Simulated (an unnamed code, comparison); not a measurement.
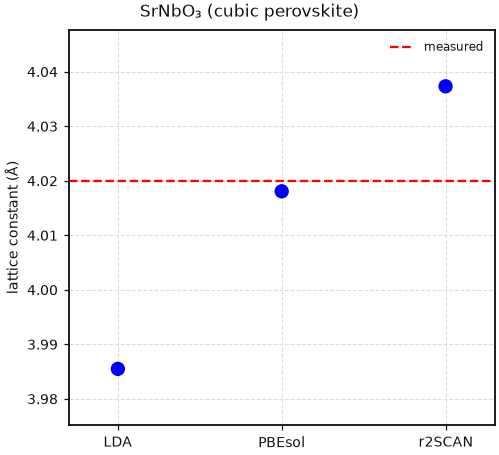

**Figure.** Lattice constant a (Pm-3m, standard setting) by several levels of theory beside the measured value for SrNbO₃ (cubic perovskite), space group Pm-3m (No. 221).

The measurement: literature value for cubic SrNbO3.

Settings: LDA: 420 eV, k mesh 10×10×10, own relaxed cell; PBEsol: 420 eV, k mesh 10×10×10, own relaxed cell; r2SCAN: 500 eV, k mesh 10×10×10, own relaxed cell.

The measured value is 4.020 Å. Nearest: PBEsol. From nearest to farthest: PBEsol 4.018 (under 0.05 % off); r2SCAN 4.037 (+0.4 %); LDA 3.986 (−0.9 %) (values in Å). The measurement lies within the span of the levels.

How it was computed, with the unnamed code: density functional and related methods for the ideal system with static nuclei, beside a published experiment.

Keep in mind: measured value quoted from an earlier experiment; about the measurement: literature value; temperature, sample form and stoichiometry not stated; about the measurement and the calculation: same cubic lattice parameter of the same phase; measured temperature and strontium content not stated, computed for static nuclei and ideal stoichiometry.

Notes kept with the whole set of runs made for this paper; some concern runs or levels that aren't shown here:
- Plain PBE (with or without D3, U or spin-orbit coupling) is not among the levels shown.

Wall-clock times with 5 atoms in the input, where recorded: PBEsol single point, 0.87 s; LDA single point, 1.8 s; r2SCAN single point, 4.2 s; LDA cell relaxation (2 runs), 11 to 15 s each; PBEsol cell relaxation, 21 s; r2SCAN cell relaxation, 65 s. They ran on 2 threads of AMD EPYC (Zen 3) or Arm Neoverse V1. Each time covers all that its run computed. The hosts were shared with other jobs. The unnamed code was a development build.
